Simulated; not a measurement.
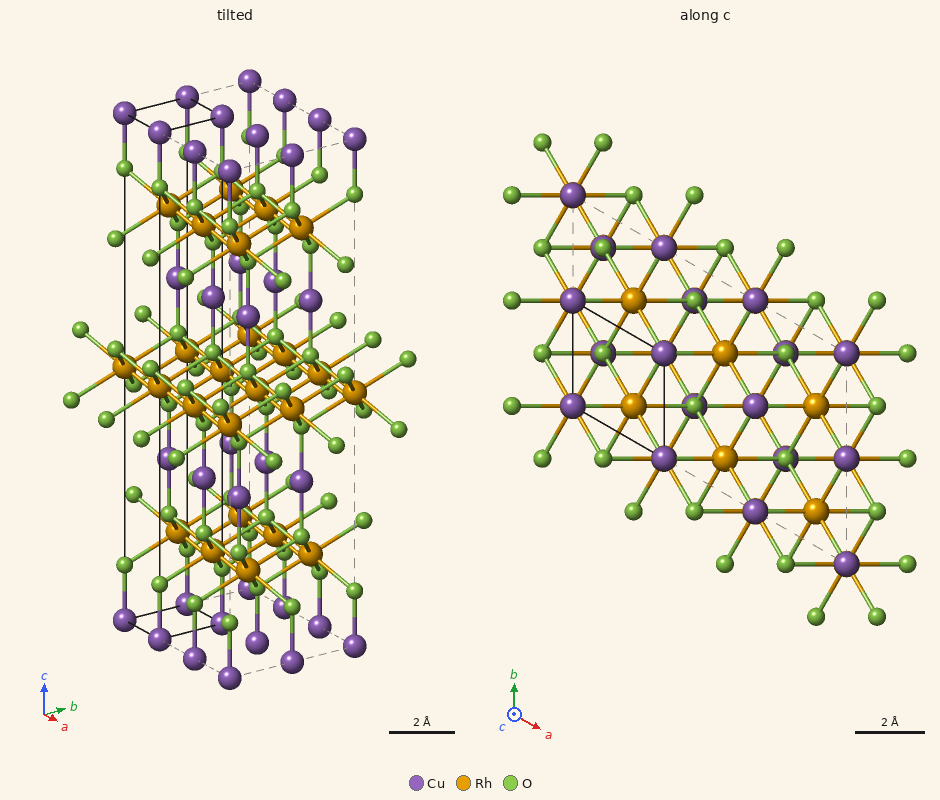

Crystal structure, ball-and-stick style, seen slightly off an axis and along the c axis. Shown are 3×2×1 repeats of the conventional unit cell, one of them outlined in solid lines. Some atoms of the next cells are drawn as well.

CuRhO2, space group R-3m (No. 166), a = 3.09 Å, b = 3.09 Å, c = 16.20 Å, α = 90.00°, β = 90.00°, γ = 120.00°.

Theory: DFT, PBE, plane waves, PAW. Numerical settings: plane-wave cutoff 420 eV, k-points about 0.24 Å⁻¹ apart, Fermi-Dirac smearing of 0.02 eV, no spin polarisation.

Predict the gap.

Answer. A semiconductor at this level, with a gap of 0.78 eV, indirect; the smallest direct gap is 1.37 eV.

Give the pressure and its sign.

Answer. The computed pressure is 19.3 GPa (compressed: it would expand). The stress isn't hydrostatic: its largest component is 29.3 GPa in size.

Provenance: a structure listed in the Materials Project. The cell was then strained or its atoms displaced on purpose. It went into a calculation with the program.

At this level of theory the run's own cell isn't at rest (compressed, at 19 GPa), so its distances can differ from those at equilibrium, the more so the softer the solid.

Timing: the PBE single point behind this (4 atoms in its input) needed 2.5 s on 4 threads of Arm Neoverse V2, with a peak memory of 0.41 GiB. Command: `dft run input.yaml --threads 4 --pin off --max-ram 4608MiB --backend cpu --events-out ev --progress --plain --runs-dir out`. The host was shared, and the program was a development build.
